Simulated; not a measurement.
GaAs: molecular dynamics (part 2 of 2)

The same run, continued: GaAs (P6₃mc, 16 atoms in the cell); DFT, PBE, plane waves, PAW, no spin polarisation; cutoff 420 eV, 3×3×2 k-mesh, Fermi–Dirac smearing of 0.02 eV. The structure derives from a Materials Project entry. The geometry comes from this level: r2SCAN. It belongs to a series of runs on one base structure; here: NVT, Nosé–Hoover thermostat at 100 K.

Geometry of the input (Å; fractional positions):
```
7.9898  -0.0000  0.0000
-3.9949  6.9194  0.0000
0.0000  0.0000  6.5830
Ga 0.1667  0.3333  1.0000
Ga 0.3333  0.1667  0.5000
As 0.1667  0.3333  0.3740
As 0.3333  0.1667  0.8740
Ga 0.1667  0.8333  1.0000
Ga 0.3333  0.6667  0.5000
As 0.1667  0.8333  0.3740
As 0.3333  0.6667  0.8740
Ga 0.6667  0.3333  1.0000
Ga 0.8333  0.1667  0.5000
As 0.6667  0.3333  0.3740
As 0.8333  0.1667  0.8740
Ga 0.6667  0.8333  1.0000
Ga 0.8333  0.6667  0.5000
As 0.6667  0.8333  0.3740
As 0.8333  0.6667  0.8740
```

**What the program printed, continued**
```
md step    35: t =    52.50 fs  T =    47.2 K  F+E_penalty+E_count = -69118.42311817 eV  E_kin = 0.091460 eV  conserved = -69118.33817347 eV  (2 SCF iters)
SCF 37 converged in 3 iterations: F = -69118.428197 eV  dr2 = 8.41e-9
md step    36: t =    54.00 fs  T =    50.2 K  F+E_penalty+E_count = -69118.42819650 eV  E_kin = 0.097237 eV  conserved = -69118.33818054 eV  (3 SCF iters)
SCF 38 converged in 2 iterations: F = -69118.433178 eV  dr2 = 7.22e-9
md step    37: t =    55.50 fs  T =    53.1 K  F+E_penalty+E_count = -69118.43317827 eV  E_kin = 0.102987 eV  conserved = -69118.33818732 eV  (2 SCF iters)
SCF 39 converged in 3 iterations: F = -69118.437949 eV  dr2 = 3.21e-10
md step    38: t =    57.00 fs  T =    56.0 K  F+E_penalty+E_count = -69118.43794946 eV  E_kin = 0.108595 eV  conserved = -69118.33819371 eV  (3 SCF iters)
SCF 40 converged in 2 iterations: F = -69118.442401 eV  dr2 = 5.73e-9
md step    39: t =    58.50 fs  T =    58.8 K  F+E_penalty+E_count = -69118.44240125 eV  E_kin = 0.113952 eV  conserved = -69118.33819961 eV  (2 SCF iters)
iter 1 solved again at ethr=3.18e-8 eV; its pass at ethr=3.10e-3 eV (dr2=7.13e-5 eV) is discarded
SCF iter   1: F=—  HF=-69118.446410 eV  |F-HF|=—  |Δ(HF+E_count)|=         —  Δρ=2.27e-4  dr2=8.46e-5  ethr=3.18e-8  ⟨swp⟩=3.1  Hψ=5585  notcnv=0
preconditioner: auto → Resta (q_TF=auto, 2.516 Å⁻¹)  ε∞=3.6  [insulator: Δε(μ)=0.446 eV  Ē_g=14.498 eV  σ=0.020 eV  W_gap=1.00  n_scr=94 (ndim 8)  ℏωp=23.4 eV  f_vac=0.078  D(μ)=0.00/eV (n_scr^D=0)  ε∞_Penn≈3.6]
SCF iter   2: F=—  HF=-69118.446368 eV  |F-HF|=—  |Δ(HF+E_count)|=   4.24e-5  Δρ=1.12e-4  dr2=1.86e-5  ethr=3.18e-8  ⟨swp⟩=2.0  Hψ=1746  notcnv=0
SCF iter   3: F=—  HF=-69118.446432 eV  |F-HF|=—  |Δ(HF+E_count)|=   6.37e-5  Δρ=1.61e-5  dr2=7.32e-7  ethr=8.31e-9  ⟨swp⟩=2.0  Hψ=2062  notcnv=0
SCF iter   4: F=—  HF=-69118.446432 eV  |F-HF|=—  |Δ(HF+E_count)|=   2.88e-7  Δρ=7.03e-6  dr2=1.61e-7  ethr=3.27e-10  ⟨swp⟩=2.0  Hψ=2470  notcnv=0
SCF iter   5: F=-69118.446432 eV  HF=-69118.446432 eV  |F-HF|=3.49e-9  |Δ(HF+E_count)|=   1.14e-7  Δρ=2.28e-6  dr2=1.54e-8  ethr=7.14e-12  ⟨swp⟩=3.0  Hψ=5878  notcnv=0
SCF 41 converged in 5 iterations: F = -69118.446432 eV  dr2 = 1.54e-8
md step    40: t =    60.00 fs  T =    61.4 K  F+E_penalty+E_count = -69118.44643188 eV  E_kin = 0.118954 eV  conserved = -69118.33820504 eV  (5 SCF iters)
```

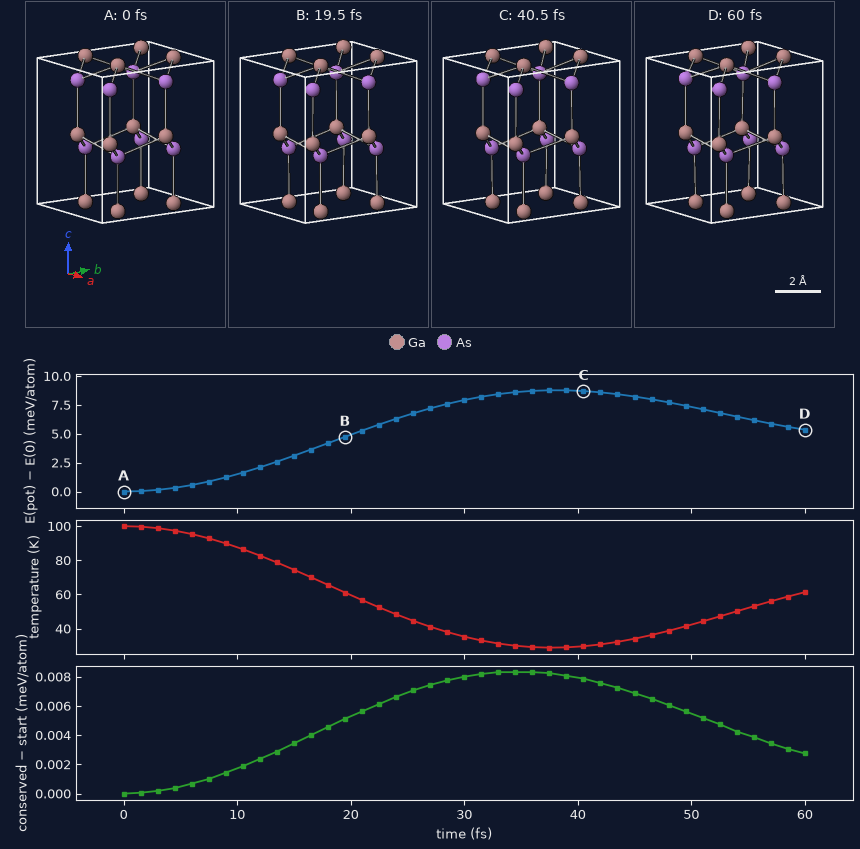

Frames of the molecular dynamics (ball-and-stick, simulation cell, seen slightly off an axis) above the curves, on which the letters mark them. The trajectory kept here has 41 frames over 60 fs. The temperature starts at 100 K, ranges from 29 to 100 K and averages 40 K over the second half. The potential energy ends 5.4 meV/atom above its first value. The conserved quantity stays within 0.0083 meV/atom. With the common drift removed, the root-mean-square displacement is 0.06 Å.

```
SCF converged after 5 iterations
Free energy (F): -69118.446432 eV
Harris-Foulkes:  -69118.446432 eV  (|F-HF|=3.49e-9)
Internal energy: -69118.446431 eV  (E = F + TS)
E sigma→0 (E₀):  -69118.446431 eV
Entropy (-TS):   -0.000001 eV (-0.000 meV/atom)
Fermi energy:    8.427729 eV
--- Per-component energies (eV) ---
  E_band       = -2513.779439
  E_kinetic    = 1754.365433
  E_local      = -31456.649808  (includes V_loc(G=0)·N_el)
  E_nonlocal   = -1965.590262
  E_hartree    = 15845.674503
  E_xc         = -1186.887475
  E_vxc        = -1098.852517  (∫ρ·V_xc dr)
  E_paw        = -30595.331385  (= ΣΔE_a)
  E_vpaw       = -1438.399533  (= ΣTr[D̂ρ^β])
  E_aug_tail   = -0.000938  (compensation charges beyond the density's cutoff)
  E_ewald      = -21514.026498
  E_smearing   = -0.000001  (= −TS)
  E_closure    = 0.000000  (closes the sum)
  Σ components = -69118.446432   (vs F -69118.446432, Δ=0.00e0)
--- Forces (eV/Å), atoms counted from 1 ---
  atom   1  Ga     0.10695165    -0.16581050     0.00942701
  atom   2  Ga     0.01387887     0.12505567    -0.15977444
  atom   3  As    -0.27534248    -0.04842776     0.12604719
  atom   4  As     0.13791156    -0.01385567    -0.00084454
  atom   5  Ga    -0.07017033     0.21902848    -0.15156072
  atom   6  Ga    -0.01941079    -0.08096046     0.22173903
  atom   7  As     0.09763499    -0.01610914    -0.02688913
  atom   8  As     0.00015198     0.06080241     0.17412873
  atom   9  Ga    -0.10491631     0.01308652     0.18113456
  atom  10  Ga     0.05244843     0.20660450    -0.05359576
  atom  11  As     0.15316128    -0.05444707    -0.53779186
  atom  12  As    -0.10857033     0.08957436     0.00446168
  atom  13  Ga    -0.03064019    -0.12591491    -0.18571540
  atom  14  Ga     0.01539648    -0.17507579     0.13240937
  atom  15  As    -0.08921980     0.11134486    -0.06658303
  atom  16  As     0.12074741    -0.14488025     0.33342266
  max |Σ_I F_I| component: 1.53e-5 eV/Å
--- MD trajectory: 40 steps, t = 0.0 → 60.0 fs ---
  final state: T = 61.4 K   F+E_penalty+E_count = -69118.44643188 eV   E_kin = 0.118954 eV
  conserved energy: peak-to-peak 1.334e-4 eV (8.334e-6 eV/atom) over 60.0 fs
```

**Trajectory as extended XYZ (Å, eV, eV/Å), 6 of the 41 frames kept, from step=0 to step=40**
```
16
Lattice="7.9898 -0.0000 0.0000 -3.9949 6.9194 0.0000 0.0000 0.0000 6.5830" Properties=species:S:1:pos:R:3:forces:R:3 step=0 time_fs=0.0 energy=-69118.53214 temperature=100.0
Ga    0.0000    2.3065    6.5833    0.0000   0.0000   0.0049
Ga    1.9975    1.1532    3.2918    0.0000   0.0000   0.0049
As    0.0000    2.3065    2.4617    0.0000   0.0000  -0.0049
As    1.9975    1.1532    5.7533    0.0000   0.0000  -0.0049
Ga   -1.9975    5.7662    6.5833    0.0000   0.0000   0.0049
Ga    0.0000    4.6129    3.2918    0.0000   0.0000   0.0049
As   -1.9975    5.7662    2.4617    0.0000   0.0000  -0.0049
As    0.0000    4.6129    5.7533    0.0000   0.0000  -0.0049
Ga    3.9949    2.3065    6.5833    0.0000   0.0000   0.0049
Ga    5.9924    1.1532    3.2918    0.0000   0.0000   0.0049
As    3.9949    2.3065    2.4617    0.0000   0.0000  -0.0049
As    5.9924    1.1532    5.7533    0.0000   0.0000  -0.0049
Ga    1.9975    5.7662    6.5833    0.0000   0.0000   0.0049
Ga    3.9949    4.6129    3.2918    0.0000   0.0000   0.0049
As    1.9975    5.7662    2.4617    0.0000   0.0000  -0.0049
As    3.9949    4.6129    5.7533    0.0000   0.0000  -0.0049
16
Lattice="7.9898 -0.0000 0.0000 -3.9949 6.9194 0.0000 0.0000 0.0000 6.5830" Properties=species:S:1:pos:R:3:forces:R:3 step=8 time_fs=12.0 energy=-69118.49864 temperature=82.8
Ga   -0.0043    2.3318    6.5820    0.0336  -0.2085  -0.0398
Ga    2.0023    1.1461    3.3147   -0.0720  -0.0365  -0.0922
As    0.0223    2.3053    2.4501   -0.2051  -0.0587   0.1373
As    1.9897    1.1537    5.7577    0.0017  -0.1367   0.1562
Ga   -1.9933    5.7447    6.6013   -0.1213   0.1089  -0.3304
Ga    0.0074    4.6156    3.2719   -0.1360  -0.0980   0.0802
As   -2.0021    5.7644    2.4489    0.0628   0.0063   0.2139
As    0.0019    4.6092    5.7391    0.0556   0.2208   0.0169
Ga    3.9994    2.3054    6.5737   -0.1173   0.0464   0.2107
Ga    5.9908    1.1445    3.2996    0.1161   0.1296  -0.1200
As    3.9835    2.3025    2.4970    0.1465   0.0217  -0.3985
As    5.9911    1.1535    5.7513    0.0872   0.1049   0.0658
Ga    2.0015    5.7870    6.5929   -0.0673  -0.1903  -0.0540
Ga    3.9913    4.6202    3.2855    0.0833  -0.0956  -0.0270
As    2.0007    5.7581    2.4688   -0.0099   0.1434  -0.1115
As    3.9783    4.6145    5.7276    0.1422   0.0423   0.2925
16
Lattice="7.9898 -0.0000 0.0000 -3.9949 6.9194 0.0000 0.0000 0.0000 6.5830" Properties=species:S:1:pos:R:3:forces:R:3 step=16 time_fs=24.0 energy=-69118.43125 temperature=48.4
Ga   -0.0080    2.3530    6.5799    0.0629  -0.3611  -0.0635
Ga    2.0058    1.1382    3.3358   -0.1203  -0.0509  -0.1732
As    0.0409    2.3030    2.4410   -0.3469  -0.0938   0.2347
As    1.9819    1.1517    5.7649    0.0159  -0.2158   0.2651
Ga   -1.9915    5.7253    6.6129   -0.2011   0.1878  -0.5725
Ga    0.0122    4.6163    3.2535   -0.2285  -0.1716   0.1445
As   -2.0056    5.7628    2.4399    0.1113   0.0108   0.3642
As    0.0048    4.6094    5.7253    0.0849   0.3726   0.0433
Ga    4.0015    2.3052    6.5680   -0.2040   0.0778   0.3278
Ga    5.9914    1.1383    3.3051    0.1836   0.2248  -0.2036
As    3.9748    2.2990    2.5252    0.2593   0.0328  -0.6641
As    5.9915    1.1556    5.7506    0.1323   0.1825   0.1119
Ga    2.0042    5.8041    6.6014   -0.1035  -0.3239  -0.1064
Ga    3.9893    4.6257    3.2787    0.1447  -0.1755  -0.0425
As    2.0037    5.7526    2.4738   -0.0267   0.2489  -0.1880
As    3.9642    4.6169    5.7073    0.2362   0.0546   0.5221
16
Lattice="7.9898 -0.0000 0.0000 -3.9949 6.9194 0.0000 0.0000 0.0000 6.5830" Properties=species:S:1:pos:R:3:forces:R:3 step=24 time_fs=36.0 energy=-69118.39257 temperature=29.2
Ga   -0.0105    2.3673    6.5766    0.0858  -0.4046  -0.0614
Ga    2.0070    1.1294    3.3536   -0.1206  -0.0250  -0.2133
As    0.0532    2.2991    2.4360   -0.4088  -0.1037   0.2649
As    1.9745    1.1458    5.7770    0.0467  -0.2204   0.2776
Ga   -1.9936    5.7096    6.6134   -0.2230   0.2329  -0.6213
Ga    0.0125    4.6137    3.2378   -0.2396  -0.1958   0.1900
As   -2.0071    5.7614    2.4374    0.1373   0.0091   0.3649
As    0.0093    4.6163    5.7121    0.0862   0.3958   0.0822
Ga    3.9997    2.3065    6.5688   -0.2327   0.0831   0.3565
Ga    5.9957    1.1364    3.3066    0.1953   0.2742  -0.2205
As    3.9707    2.2960    2.5414    0.3009   0.0213  -0.7749
As    5.9942    1.1611    5.7518    0.1109   0.2080   0.1170
Ga    2.0049    5.8150    6.6079   -0.1069  -0.3591  -0.1507
Ga    3.9901    4.6277    3.2710    0.1568  -0.2216  -0.0179
As    2.0062    5.7516    2.4755   -0.0521   0.2809  -0.2070
As    3.9543    4.6202    5.6963    0.2639   0.0247   0.6139
16
Lattice="7.9898 -0.0000 0.0000 -3.9949 6.9194 0.0000 0.0000 0.0000 6.5830" Properties=species:S:1:pos:R:3:forces:R:3 step=32 time_fs=48.0 energy=-69118.40848 temperature=38.7
Ga   -0.0113    2.3740    6.5720    0.1012  -0.3272  -0.0356
Ga    2.0059    1.1199    3.3674   -0.0695   0.0410  -0.2041
As    0.0583    2.2931    2.4359   -0.3853  -0.0889   0.2244
As    1.9678    1.1357    5.7943    0.0907  -0.1496   0.1808
Ga   -2.0002    5.6982    6.6017   -0.1796   0.2440  -0.4571
Ga    0.0082    4.6072    3.2257   -0.1610  -0.1622   0.2149
As   -2.0060    5.7601    2.4414    0.1346  -0.0008   0.2088
As    0.0154    4.6306    5.7004    0.0589   0.2783   0.1309
Ga    3.9933    2.3095    6.5766   -0.1954   0.0596   0.3060
Ga    6.0038    1.1400    3.3039    0.1515   0.2705  -0.1654
As    3.9721    2.2933    2.5435    0.2593  -0.0126  -0.7296
As    5.9989    1.1704    5.7552    0.0224   0.1729   0.0778
Ga    2.0035    5.8191    6.6114   -0.0814  -0.2854  -0.1811
Ga    3.9939    4.6254    3.2630    0.1088  -0.2221   0.0487
As    2.0078    5.7557    2.4734   -0.0778   0.2286  -0.1610
As    3.9491    4.6240    5.6964    0.2227  -0.0462   0.5415
16
Lattice="7.9898 -0.0000 0.0000 -3.9949 6.9194 0.0000 0.0000 0.0000 6.5830" Properties=species:S:1:pos:R:3:forces:R:3 step=40 time_fs=60.0 energy=-69118.44643 temperature=61.4
Ga   -0.0101    2.3743    6.5666    0.1070  -0.1658   0.0094
Ga    2.0033    1.1111    3.3776    0.0139   0.1251  -0.1598
As    0.0563    2.2854    2.4398   -0.2753  -0.0484   0.1260
As    1.9626    1.1227    5.8153    0.1379  -0.0139  -0.0008
Ga   -2.0104    5.6913    6.5808   -0.0702   0.2190  -0.1516
Ga    0.0006    4.5974    3.2176   -0.0194  -0.0810   0.2217
As   -2.0025    5.7587    2.4494    0.0976  -0.0161  -0.0269
As    0.0228    4.6503    5.6907    0.0002   0.0608   0.1741
Ga    3.9829    2.3137    6.5906   -0.1049   0.0131   0.1811
Ga    6.0151    1.1490    3.2978    0.0524   0.2066  -0.0536
As    3.9783    2.2903    2.5323    0.1532  -0.0544  -0.5378
As    6.0041    1.1832    5.7601   -0.1086   0.0896   0.0045
Ga    2.0005    5.8176    6.6115   -0.0306  -0.1259  -0.1857
Ga    4.0000    4.6185    3.2557    0.0154  -0.1751   0.1324
As    2.0080    5.7641    2.4683   -0.0892   0.1113  -0.0666
As    3.9478    4.6269    5.7065    0.1207  -0.1449   0.3334
```

**Results in brief**

| quantity | value |
| --- | --- |
| outcome | finished |
| mean temperature over the second half | 40 K |
| trajectory | 40 steps, 60 fs |
| ensemble | nvt_nose_hoover |
| temperature in the input | 100 K |
| time step | 1.5 fs |
| space group of the start (tolerance 0.01 Å) | P6₃mc (186) |
| electrons treated | 224 |
| potential energy (free energy of the electrons) (last step) | −69118.4464 eV |
| Fermi energy (last step) | 8.428 eV |
| largest force (length of the vector) (last step) | 0.562 eV/Å |
| wall time | 6.7 min (CPU time 26 min) |
| peak memory | 1.5 GiB |

So short a trajectory is not equilibrated. The mean temperature stays far from the 100 K of the thermostat over the second half: the run isn't equilibrated.

Hardware used: 4 threads of Arm Neoverse V1. The host was shared with other jobs. The program was a development build.
